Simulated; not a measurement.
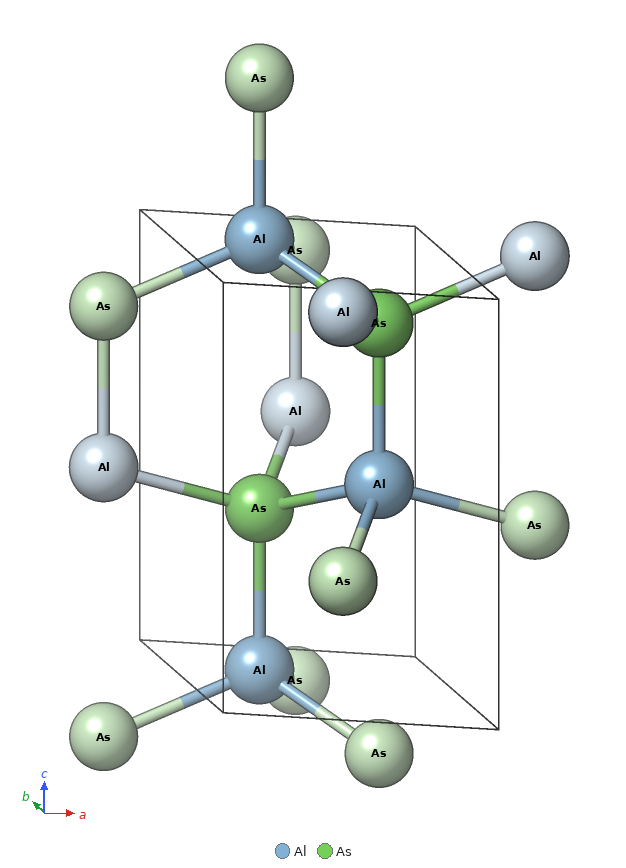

Figure: ball-and-stick view slightly off an axis. The wireframe shows the conventional unit cell. Atoms of adjacent cells appear where they bond to atoms in the box, in fainter colours.

Question: Find the formula by counting the atoms in the cell.

Answer: AlAs. The cell holds 2 Al, 2 As, counting shared atoms by their share.

Question: State the lattice type.

Answer: Primitive hexagonal.

Question: Name the space group.

Answer: P6_3mc (No. 186), with Al on 2b and As on 2b.

Question: Give the coordination environment of As.

Answer: Each As has four Al in a tetrahedral arrangement.

Question: What extended units do the bonds make?

Answer: The bonds build a three-dimensional framework.

The initial geometry was a structure listed in the Materials Project. The cell was then strained or its atoms displaced on purpose. It went into a calculation with the program.

At this level of theory the cell isn't at rest (stretched, at -10 GPa), so its distances can differ from those at equilibrium, the more so the softer the solid.

Cost: the LDA single point behind this (4 atoms in its input) took 33 s of wall time on one thread of Intel Xeon at 2.5 GHz (Skylake/Cascade Lake), with a peak memory of 0.41 GiB. The host was shared, and the program was a development build.
